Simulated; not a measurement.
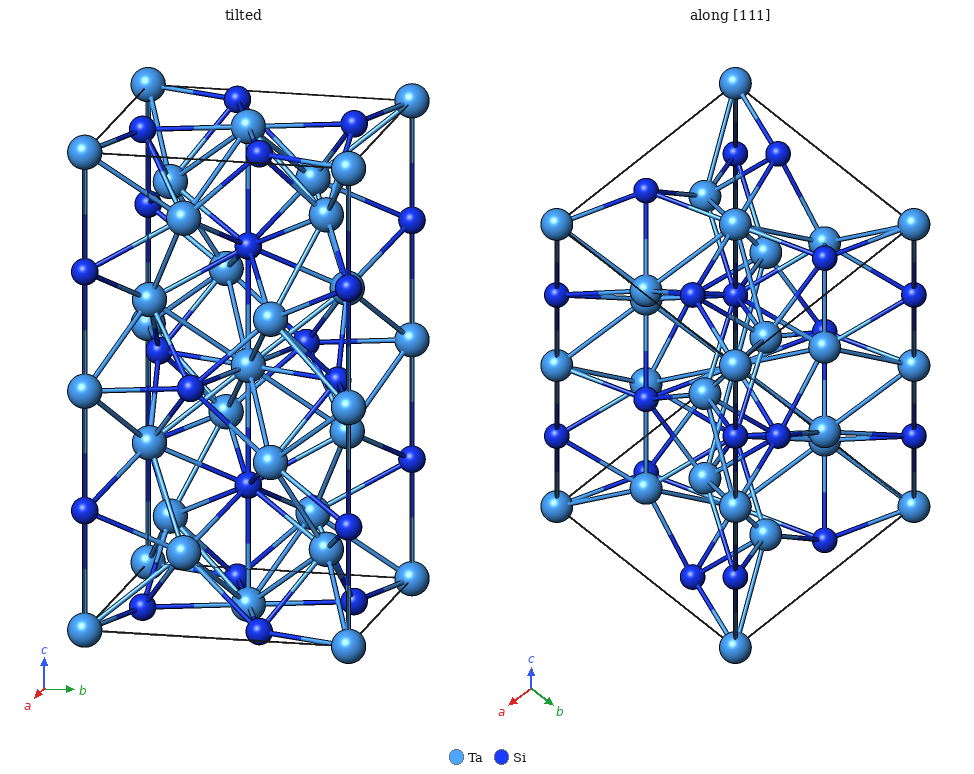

A ball-and-stick rendering, viewed slightly off an axis and along [111]. The wireframe shows the conventional unit cell. Cell: a = 6.645 Å, b = 6.645 Å, c = 12.106 Å, α = 90.00°, β = 90.00°, γ = 90.00°.

Formula: Ta5Si3. It is body-centred tetragonal, space group I4/mcm (No. 140). Cell content 20 Ta, 12 Si; Z = 4. The numbers of neighbours within bonding distance are Ta 9 to 14 (mean 10.0) and Si 9 to 10 (mean 9.3). Not all metal-metal contacts are counted.

The model was built from a structure as deposited in the Crystallography Open Database. The cell was then strained or its atoms displaced on purpose. The atoms were relaxed in a fixed cell with DFT, PBE, plane-wave PAW, scalar-relativistic, frozen cores.

At this level of theory the cell isn't at rest (stretched, at -8 GPa), so its distances can differ from those at equilibrium, the more so the softer the solid.

The run behind this (16 atoms in its input) took 70 s (wall time) on 4 threads of Intel Xeon Platinum 8259CL (Skylake/Cascade Lake), with a peak memory of 1.8 GiB. The host was shared, so the time is rough. The program was a development build.
